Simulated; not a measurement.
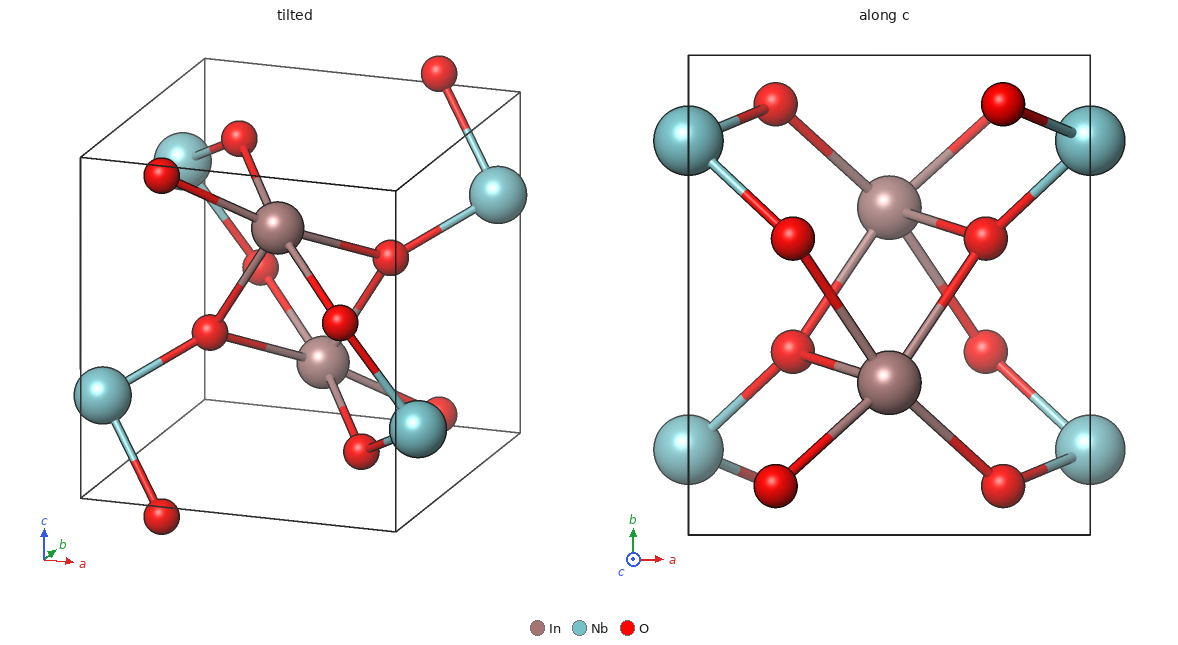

This ball-and-stick model is shown slightly off an axis and along the c axis. Atoms at the boundary of the conventional unit cell (the box) are drawn once for each face, edge or corner they touch. Cell: a = 4.80 Å, b = 5.73 Å, c = 5.11 Å, α = 90.00°, β = 91.13°, γ = 90.00°.

The geometry is that of a structure as deposited in the Crystallography Open Database, scaled to 98.0 % of the listed volume, without relaxation. The program was used for an electronic-structure calculation on it.

### Explain the picture.

Formula: NbInO4. It belongs to space group P2/c (No. 13) and has a primitive monoclinic lattice. Content of the cell: 2 Nb, 2 In, 8 O (Z = 2). Each In atom has six O in a distorted octahedral arrangement at about 2.1 to 2.2 Å around it. Every Nb atom has six O at about 1.9 to 2.1 Å as neighbours. O takes two kinds of site: 4g with two In and one Nb (about 2.1 to 2.2 Å to In, 1.9 Å to Nb); 4g with two Nb and one In (about 2.0 to 2.1 Å to Nb, 2.1 Å to In). Some metal-metal contacts may not be counted. The bonds build a three-dimensional framework.

Computational set-up: unnamed code, DFT, PAW plane waves, r2SCAN, a basis cut at 500 eV, k-points about 0.26 Å⁻¹ apart, Fermi-Dirac smearing of 0.076 eV, no spin polarisation.

### Does it come out as a metal, or with a gap?

An insulator at this level, with a gap of 4.00 eV on the k-mesh.

### How charged are the atoms, by the Bader scheme?

Nb +2.89 e; In +2.06 e; O -1.26 to -1.21 e.

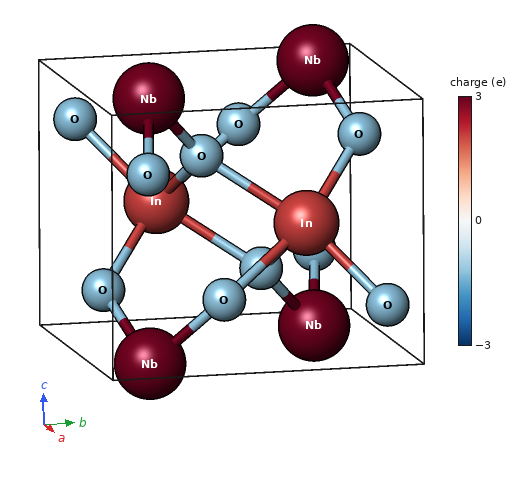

The atoms coloured by those charges. The run's cell of 12 atoms is drawn, so axes and origin can differ from the first picture.

### Does the calculation find this structure at rest?

No. The largest force is 0.24 eV/Å, on O. The pressure is 7.0 GPa, so the cell would expand.

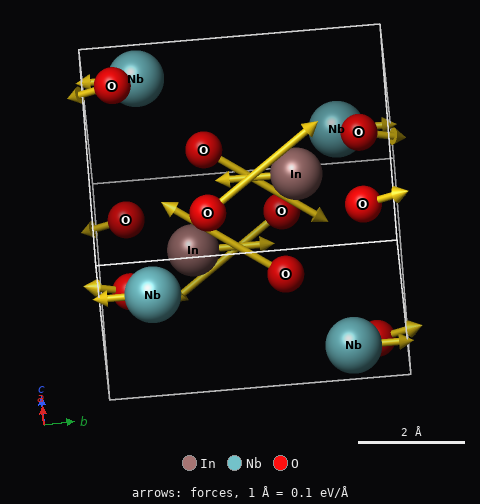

The forces as arrows. The run's cell of 12 atoms is drawn, so axes and origin can differ from the first picture.

Time and hardware: the run behind this (12 atoms in its input) took 2.3 min on one thread (processor not recorded). The program was a development build.
